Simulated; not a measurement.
# YbB$_{12}$: band-structure calculation

- system: YbB$_{12}$ (Fm-3m, 13 atoms in the cell)
- method: DFT PBE+U, scalar-relativistic, plane waves, PAW, Ueff = 6 eV on Yb f, no spin polarisation

The structure derives from an entry of the Crystallography Open Database.

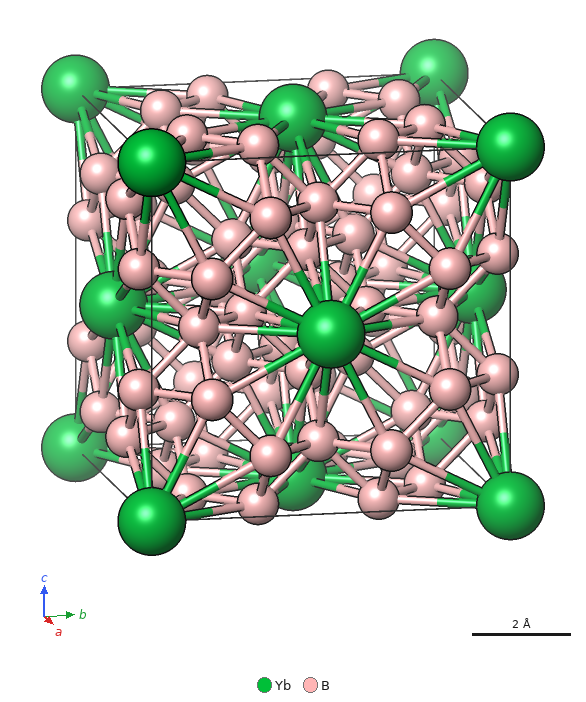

*The structure (ball-and-stick view of the cell 4 times as large as that of the calculation, set on its symmetry axes, seen slightly off an axis).*

**Input file**
```yaml
crystal:
  lattice:
    - [0.0, 3.7489509431, 3.7489509431]
    - [3.7489509431, 0.0, 3.7489509431]
    - [3.7489509431, 3.7489509431, 0.0]
  atoms:
    - { symbol: Yb, position: [0.0, 0.0, 0.0] }
    - { symbol: B, position: [0.5, 0.5, 0.836887689] }
    - { symbol: B, position: [0.836887689, 0.163112311, 0.5] }
    - { symbol: B, position: [0.5, 0.5, 0.163112311] }
    - { symbol: B, position: [0.163112311, 0.836887689, 0.5] }
    - { symbol: B, position: [0.836887689, 0.5, 0.5] }
    - { symbol: B, position: [0.5, 0.836887689, 0.163112311] }
    - { symbol: B, position: [0.163112311, 0.5, 0.5] }
    - { symbol: B, position: [0.5, 0.163112311, 0.836887689] }
    - { symbol: B, position: [0.836887689, 0.5, 0.163112311] }
    - { symbol: B, position: [0.5, 0.836887689, 0.5] }
    - { symbol: B, position: [0.163112311, 0.5, 0.836887689] }
    - { symbol: B, position: [0.5, 0.163112311, 0.5] }
basis:
  ecutwfc: 420
  ecutrho_ratio: 4
kpoints:
  mp_grid: { grid: [8, 8, 8] }
  band_path:
    path:
      - [[0.0, 0.0, 0.0], [0.5, 0.0, 0.5], [0.625, 0.25, 0.625]]
      - [[0.375, 0.375, 0.75], [0.0, 0.0, 0.0], [0.5, 0.5, 0.5], [0.5, 0.25, 0.75], [0.5, 0.0, 0.5]]
    npoints: 10
hamiltonian:
  xc: pbe
  hubbard: { sites: [{ species: Yb, l: f, u_eff: 6.0 }] }
scf:
  occupations: { method: gaussian, width: 0.05 }
  n_extra_bands: 32
output:
  forces: true
  stress: true
  eigenvalues: true
  populations: true
  hubbard: { sites: [{ species: Yb, l: f }] }
  dos: { projected: true, de: 0.02, nscf_kmesh: { grid: [12, 12, 12] } }
  bader: false
```

Run on 4 threads of Intel Xeon @ 2.60GHz (Ice Lake), 24 GiB of memory available, shared host.

Launch command:
```bash
dft run input.yaml --threads 4 --pin off --max-ram 10240MiB --backend cpu --events-out ev --progress --plain --runs-dir out
```

**The program's output**
```
Yb: projections on atomic orbitals take those of the free atom [Kr 4d10] 4f14 5s2 5p6 5d0 6s2, of charge +0.00 (hamiltonian.pseudopotentials.projection_atoms); the dataset's partial waves leave at most 1.5e-4 of an orbital's norm unspanned inside its sphere
B: projections on atomic orbitals take those of the free atom [He] 2s2 2p1, of charge +0.00 (hamiltonian.pseudopotentials.projection_atoms); the dataset's partial waves leave at most 3.0e-9 of an orbital's norm unspanned inside its sphere
scf.n_extra_bands = 32 over 30 filled bands (N_el = 60.0): the run solves 62 bands
Engine: dft, x86_64-unknown-linux-gnu
Pseudopotentials: kind: paw
Pseudopotential: Yb, paw, valence charge 24, recommended cutoff 420 eV (normal), Yb.paw
Pseudopotential: B, paw, valence charge 3, recommended cutoff 420 eV (normal), B.paw
Functional definition: PBE
  parameter kappa = 0.804
  parameter beta = 0.06672455060314922
  exchange = pbe_x(kappa = kappa, mu = beta*pi^2/3)
  correlation = pbe_c(beta = beta)
Crystal: 13 atoms, lattice volume = 105.380 Å³
Basis set: ecut = 420 eV, 2085 PW (Γ), exchange–correlation on 72×72×72 points (8 copies of the dense FFT grid, shifted against one another)
Bands: 62, of which v1, the nominal top of the filled ones, is band 30 counted from 1 (29 counted from 0)
Symmetry: 48 space group operations
Space group: Fm-3m (ITA 225), of the structure as read, at distance tolerance 4.7e-5 Å
k-points: 29 of 512
Non-local potential: Yb, projectors of the file, l = 0: 3, l = 1: 2, l = 2: 2, l = 3: 3
Non-local potential: B, projectors of the file, l = 0: 2, l = 1: 2, l = 2: 1
PAW form: soft (Blöchl's): semilocal exchange-correlation on the pseudo side does not see the compensation charge
PAW one-centre angular grid: Yb, 590 points (default); XC on 64 Gauss nodes
PAW one-centre angular grid: B, 110 points (default); XC on 64 Gauss nodes
Initial density: superposition of atomic densities (chi_scale 0.1, normalization cell)
Initial wavefunctions: pseudopotential atomic-orbital guess
Functional: x = pbe(κ = 0.804, μ = 0.2195149727645171), c = pbe(β = 0.06672455060314922)
SCF iter   1: F=—  HF=-15672.476828 eV  |F-HF|=—  |Δ(HF+E_count)|=         —  Δρ=2.02e-1  dr2=5.34e1  ethr=3.10e-3  ⟨swp⟩=6.2  Hψ=7276  notcnv=0  defer=207
preconditioner: auto → Kerker (q_TF=auto, 2.484 Å⁻¹)  [metal: Δε(μ)=0.021 eV  Ē_g=15.505 eV  σ=0.050 eV  W_gap=0.23  n_scr=26 (ndim 8)  ℏωp=27.5 eV  f_vac=0.000  D(μ)=15.28/eV (n_scr^D=258)]
SCF iter   2: F=—  HF=-15688.867577 eV  |F-HF|=—  |Δ(HF+E_count)|=    1.64e1  Δρ=1.75e-1  dr2=2.20e1  ethr=3.10e-3  ⟨swp⟩=3.8  Hψ=4320  notcnv=0  defer=758
preconditioner: auto → Resta (q_TF=auto, 2.484 Å⁻¹)  ε∞=3.1  [insulator: Δε(μ)=0.074 eV  Ē_g=19.235 eV  σ=0.050 eV  W_gap=0.68  n_scr=26 (ndim 8)  ℏωp=27.5 eV  f_vac=0.000  D(μ)=1.02/eV (n_scr^D=0)  ε∞_Penn≈3.1]
SCF iter   3: F=—  HF=-15672.373237 eV  |F-HF|=—  |Δ(HF+E_count)|=    1.65e1  Δρ=1.14e-1  dr2=1.01e1  ethr=3.10e-3  ⟨swp⟩=3.4  Hψ=3946  notcnv=0  defer=768
SCF iter   4: F=—  HF=-15667.820333 eV  |F-HF|=—  |Δ(HF+E_count)|=    4.55e0  Δρ=2.78e-2  dr2=7.29e-1  ethr=3.10e-3  ⟨swp⟩=5.0  Hψ=3925  notcnv=0  defer=768
SCF iter   5: F=—  HF=-15667.823979 eV  |F-HF|=—  |Δ(HF+E_count)|=   3.65e-3  Δρ=3.18e-2  dr2=9.75e-1  ethr=1.22e-3  ⟨swp⟩=2.7  Hψ=3124  notcnv=0  defer=769
SCF iter   6: F=—  HF=-15667.678645 eV  |F-HF|=—  |Δ(HF+E_count)|=   1.45e-1  Δρ=1.99e-2  dr2=3.76e-1  ethr=1.22e-3  ⟨swp⟩=2.0  Hψ=2221  notcnv=0  defer=765
SCF iter   7: F=—  HF=-15667.601318 eV  |F-HF|=—  |Δ(HF+E_count)|=   7.73e-2  Δρ=1.65e-3  dr2=2.60e-3  ethr=6.26e-4  ⟨swp⟩=2.2  Hψ=1454  notcnv=0  defer=765
SCF iter   8: F=—  HF=-15667.601440 eV  |F-HF|=—  |Δ(HF+E_count)|=   1.22e-4  Δρ=1.63e-3  dr2=2.63e-3  ethr=4.33e-6  ⟨swp⟩=2.0  Hψ=3036  notcnv=0  defer=765
SCF iter   9: F=—  HF=-15667.601200 eV  |F-HF|=—  |Δ(HF+E_count)|=   2.40e-4  Δρ=9.41e-4  dr2=8.66e-4  ethr=4.33e-6  ⟨swp⟩=1.0  Hψ=1031  notcnv=0  defer=765
SCF iter  10: F=—  HF=-15667.601068 eV  |F-HF|=—  |Δ(HF+E_count)|=   1.32e-4  Δρ=1.91e-4  dr2=3.37e-5  ethr=1.44e-6  ⟨swp⟩=1.6  Hψ=1053  notcnv=0  defer=765
SCF iter  11: F=—  HF=-15667.601063 eV  |F-HF|=—  |Δ(HF+E_count)|=   5.47e-6  Δρ=2.71e-5  dr2=7.98e-7  ethr=5.61e-8  ⟨swp⟩=2.0  Hψ=1257  notcnv=0  defer=765
SCF iter  12: F=-15667.601062 eV  HF=-15667.601063 eV  |F-HF|=4.87e-8  |Δ(HF+E_count)|=   7.04e-8  Δρ=6.54e-6  dr2=4.67e-8  ethr=1.67e-10  ⟨swp⟩=11.5  Hψ=11705  notcnv=0
SCF 1 converged in 12 iterations: F = -15667.601062 eV  dr2 = 4.67e-8
  greatest PAW one-centre occupation: 0.996 electrons in one spin orbital (limit 2), on the Yb atom at site 0 (counted from 0), in its partial waves of l = 0
```

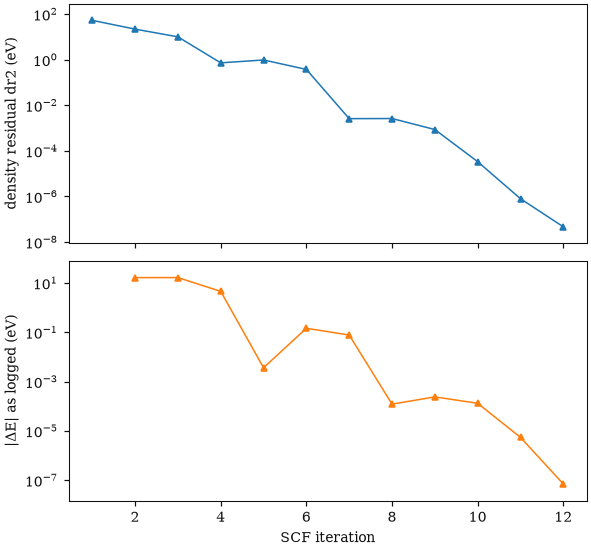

*Convergence of the self-consistent field: density residual dr2 and size of the energy change against the SCF iteration.*

The residual falls almost steadily, with no more than small rises.

```
NSCF: frozen V_eff on 62 k-points
NSCF: frozen V_eff on 72 k-points
SCF converged after 12 iterations
Free energy (F): -15667.601062 eV
Harris-Foulkes:  -15667.601063 eV  (|F-HF|=4.87e-8)
Internal energy: -15667.598162 eV  (E = F + TS)
E sigma→0 (E₀):  -15667.599612 eV
Entropy (-TS):   -0.002900 eV (-0.223 meV/atom)
Fermi energy:    10.408638 eV
--- Per-component energies (eV) ---
  E_band       = 185.110162
  E_kinetic    = 950.351837
  E_local      = -6824.179064  (includes V_loc(G=0)·N_el)
  E_nonlocal   = 686.114321
  E_hartree    = 2997.764514
  E_xc         = -554.091060
  E_vxc        = -667.987248  (∫ρ·V_xc dr)
  E_hubbard    = 0.662240  (on-site DFT+U / exact-exchange correction)
  E_vhub       = -40.000019  (the Hubbard potential's part of the band-sum identity)
  E_paw        = -8296.486800  (= ΣΔE_a)
  E_vpaw       = 85.304024  (= ΣTr[D̂ρ^β])
  E_aug_tail   = -0.000029  (compensation charges beyond the density's cutoff)
  E_ewald      = -4627.734121
  E_smearing   = -0.002900  (= −TS)
  E_closure    = -0.000000  (closes the sum)
  Σ components = -15667.601062   (vs F -15667.601062, Δ=0.00e0)
--- Forces (eV/Å), atoms counted from 1 ---
  atom   1  Yb     0.00000000     0.00000000     0.00000000
  atom   2  B     -0.00001967    -0.00001967     0.00000000
  atom   3  B      0.00001967    -0.00001967    -0.00000000
  atom   4  B      0.00001967     0.00001967     0.00000000
  atom   5  B     -0.00001967     0.00001967     0.00000000
  atom   6  B      0.00000000    -0.00001967    -0.00001967
  atom   7  B     -0.00000000     0.00001967    -0.00001967
  atom   8  B     -0.00000000     0.00001967     0.00001967
  atom   9  B      0.00000000    -0.00001967     0.00001967
  atom  10  B      0.00001967     0.00000000    -0.00001967
  atom  11  B     -0.00001967    -0.00000000    -0.00001967
  atom  12  B     -0.00001967     0.00000000     0.00001967
  atom  13  B      0.00001967     0.00000000     0.00001967
  max |Σ_I F_I| component: 3.01e-17 eV/Å
--- Stress (GPa, compression-positive) ---
        0.003241      -0.000000       0.000000
       -0.000000       0.003241       0.000000
        0.000000      -0.000000       0.003241
  P = ⅓ Tr σ = 0.0032 GPa (0.032 kbar)
--- Band table (eV; the first three rows and the last of 29) ---
  k-point 0: bands = ["-38.7131", "-11.2754", "-11.2754", "-11.2754", "-3.6549", "1.4569", "1.4569", "1.4569", "2.9367", "2.9367", "2.9367", "3.5244", "4.3298", "4.4287", "4.4287", "7.1762", "7.1762", "7.1762", "9.4683", "9.4683", "9.4683", "9.4883", "9.5206", "9.5206", "9.5206", "9.9417", "9.9417", "9.9417", "10.5167", "10.5167", "14.4103", "14.4103", "14.4103", "16.4123", "16.4123", "16.4123", "16.4603", "17.2342", "17.2342", "17.2342", "17.9305", "17.9305", "17.9305", "19.0778", "19.0778", "19.8270", "19.8270", "21.7406", "21.7406", "21.7406", "21.9780", "23.7411", "23.7411", "23.7411", "24.0715", "24.5533", "24.5533", "24.5533", "25.1776", "25.1776", "25.1776", "25.6447"]
  k-point 1: bands = ["-38.7131", "-11.2798", "-11.2759", "-11.2759", "-3.5650", "0.9340", "1.3505", "1.3505", "2.8327", "3.0846", "3.0846", "3.9688", "4.4725", "4.4725", "4.7645", "7.0162", "7.3719", "7.3719", "9.3687", "9.3687", "9.4679", "9.4776", "9.5118", "9.5118", "9.5191", "9.7026", "9.7026", "9.7643", "10.3879", "10.3879", "14.3867", "14.5085", "14.5085", "16.0494", "16.0494", "16.4379", "16.8170", "17.1763", "17.3278", "17.3278", "17.9418", "18.0576", "18.0576", "19.2944", "19.2944", "19.8640", "19.8640", "20.1198", "21.6418", "21.6418", "22.1999", "23.5835", "23.9669", "23.9669", "24.6131", "24.7562", "24.7562", "24.9424", "25.3057", "25.3057", "25.5157", "26.5330"]
  k-point 2: bands = ["-38.7130", "-11.2902", "-11.2771", "-11.2771", "-3.3124", "0.0607", "1.1494", "1.1494", "2.6185", "3.3398", "3.3398", "4.7111", "4.7111", "4.8017", "5.5942", "6.8121", "7.8148", "7.8148", "8.6246", "8.6246", "9.1707", "9.4670", "9.4932", "9.4957", "9.4957", "9.5154", "9.5154", "9.5167", "10.3966", "10.3966", "14.2288", "14.2288", "14.3320", "15.3189", "15.3189", "16.4970", "17.0024", "17.5106", "17.5116", "17.5116", "17.8248", "18.6987", "18.6987", "18.9120", "19.8262", "19.8262", "19.9637", "19.9637", "21.1282", "21.5220", "21.5220", "24.3141", "24.3141", "24.3651", "24.7658", "25.1779", "25.2111", "25.2111", "25.4994", "25.4994", "26.4298", "27.9698"]
  k-point 28: bands = ["-38.7130", "-11.2934", "-11.2934", "-11.2860", "-2.5915", "-0.2538", "-0.2538", "0.1822", "3.3758", "3.3758", "3.8756", "4.6797", "5.6006", "6.6953", "6.9705", "6.9705", "7.1418", "8.3051", "8.6713", "8.6713", "9.0708", "9.0708", "9.1295", "9.4287", "9.4817", "9.4817", "9.4941", "9.8526", "9.9646", "9.9646", "10.3344", "12.7242", "12.7242", "14.3676", "16.6693", "16.6693", "16.7231", "17.5740", "17.7428", "17.7428", "18.1327", "18.8591", "19.2533", "19.3638", "19.3638", "20.4846", "21.8451", "22.0457", "22.0457", "22.3733", "22.6467", "23.2803", "23.7947", "24.0395", "24.0395", "24.6433", "25.2765", "25.2765", "26.2952", "26.2966", "26.2966", "26.8111"]
Occupation matrices written to [file]
--- Löwdin populations: 13 sites ---
  site symbol       q [e]
     0     Yb     23.6653
     1      B      3.0125
     2      B      3.0125
     3      B      3.0125
     4      B      3.0125
     5      B      3.0125
     6      B      3.0125
     7      B      3.0125
     8      B      3.0125
     9      B      3.0125
    10      B      3.0125
    11      B      3.0125
    12      B      3.0125
  spilling = 0.003087 (of n_electrons = 60.000000)
--- Occupation matrices: 1 shell (run DFT+U table (all-electron-ortho-atomic); ε = 2.47e-3) ---
  Yb0 f_4F: site group Oh (m-3m)
  Yb0 f_4F -      Tr n = 6.8875  λ = 0.977 0.977 0.977 0.986 0.986 0.986 0.998  [3× z(x2-y2) 0.33 (T2u 1.00) T2u(1.00) | 3× z3 0.33 (T1u 1.00) T1u(1.00) | xyz 1.00 (A2u 1.00) A2u(1.00)]
  Tr n, λ and their labels are of the run-group-symmetrised matrices; stabiliser: 96 of 96 elements of G0×{1,Θ} (closed), max defect 5.5e-15 at τ = 5.2e-4
```

**File populations.tsv**
```
# site	symbol	l	j	q
# orbitals = lowdin
# n_electrons = 60.000000
# spilling = 0.003087
# projection_atom_Yb: [Kr 4d10] 4f14 5s2 5p6 5d0 6s2
# projection_atom_B: [He] 2s2 2p1
0	Yb	0_5S	-	1.956911
0	Yb	0_6S	-	0.185799
0	Yb	1_5P	-	5.978396
0	Yb	2_5D	-	1.726693
0	Yb	3_4F	-	13.817525
1	B	0_2S	-	0.639013
1	B	1_2P	-	2.373442
2	B	0_2S	-	0.639013
2	B	1_2P	-	2.373442
3	B	0_2S	-	0.639013
3	B	1_2P	-	2.373442
4	B	0_2S	-	0.639013
4	B	1_2P	-	2.373442
5	B	0_2S	-	0.639013
5	B	1_2P	-	2.373442
6	B	0_2S	-	0.639013
6	B	1_2P	-	2.373442
7	B	0_2S	-	0.639013
7	B	1_2P	-	2.373442
8	B	0_2S	-	0.639013
8	B	1_2P	-	2.373442
9	B	0_2S	-	0.639013
9	B	1_2P	-	2.373442
10	B	0_2S	-	0.639013
10	B	1_2P	-	2.373442
11	B	0_2S	-	0.639013
11	B	1_2P	-	2.373442
12	B	0_2S	-	0.639013
12	B	1_2P	-	2.373442
```

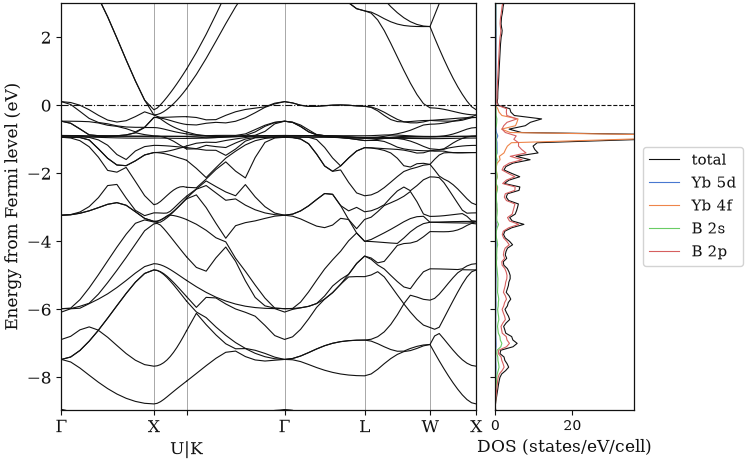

*Band structure along Γ–X–U|K–Γ–L–W–X and density of states (projected on Löwdin-orthogonalised atomic shells), with energies from the Fermi level.*

Bands cross the Fermi level: a metal at this level of theory.

**Results in brief**

- outcome: converged
- space group (tolerance 0.01 Å): Fm-3m (225)
- electrons treated: 60
- free energy: −15667.6011 eV
- Fermi energy: 10.409 eV
- gap on the k-point mesh: none (metallic)
- pressure: 0.00 GPa
- largest force (length of the vector): under 0.001 eV/Å
- wall time: 11 s (CPU time 43 s)
- peak memory: 0.88 GiB

**Notes**

DFT+U on an f shell has many self-consistent states, and spin–orbit coupling is left out here.
